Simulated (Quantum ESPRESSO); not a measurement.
System: Cu₂O, space group Pn-3m (No. 224).

Starting cell:
```cif
data_structure
_symmetry_space_group_name_H-M 'P 1'
_symmetry_Int_Tables_number 1
_cell_length_a 4.2600
_cell_length_b 4.2600
_cell_length_c 4.2600
_cell_angle_alpha 90.000
_cell_angle_beta 90.000
_cell_angle_gamma 90.000
_cell_volume 77.31
loop_
_atom_site_label
_atom_site_type_symbol
_atom_site_fract_x
_atom_site_fract_y
_atom_site_fract_z
_atom_site_occupancy
Cu1 Cu 0.75000 0.25000 0.75000 1
Cu2 Cu 0.75000 0.75000 0.25000 1
Cu3 Cu 0.25000 0.75000 0.75000 1
Cu4 Cu 0.25000 0.25000 0.25000 1
O1 O 0.50000 0.50000 0.50000 1
O2 O 0.00000 0.00000 0.00000 1
```

How it was computed, with Quantum ESPRESSO 7.5: plane-wave DFT, no spin polarisation; energies at scaled volumes of the given cell, shape and fractions fixed, counted from the fit's minimum, third-order Birch-Murnaghan fit. Level: PBE with D4.

k mesh 5×5×5; occupations Fermi–Dirac; smearing width 0.05 eV; potentials unnamed-code NC SR PBE; wave cutoff 1252 eV; density cutoff 5007 eV.

Predict the energy against volume. The volume takes the values 12.11, 12.37, 12.63, 12.88, 13.14, 13.40, 13.66 Å³/atom.

A third-order Birch–Murnaghan fit gives V0 = 12.85 Å³/atom, B0 = 123 GPa and B′ = 4.8. The energy is 18.06 meV/atom at volume 12.11 Å³/atom and 17.46 meV/atom at 13.66 Å³/atom; the lowest computed point is at volume 12.88 Å³/atom (0.04 meV/atom), in a single well.

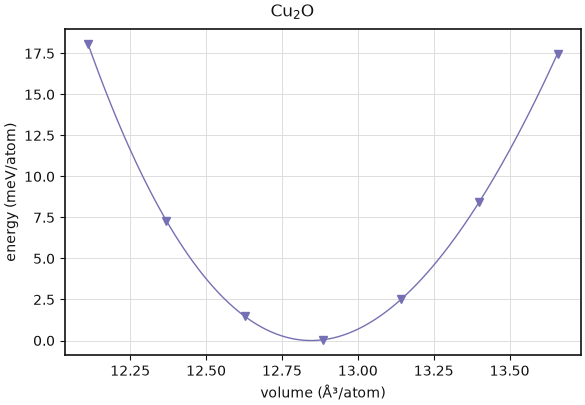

Cost: the PBE+D4 equation of state behind this (6 atoms in its input) needed 12 min of wall time on one thread of Arm Neoverse V1. The host was shared with other jobs.
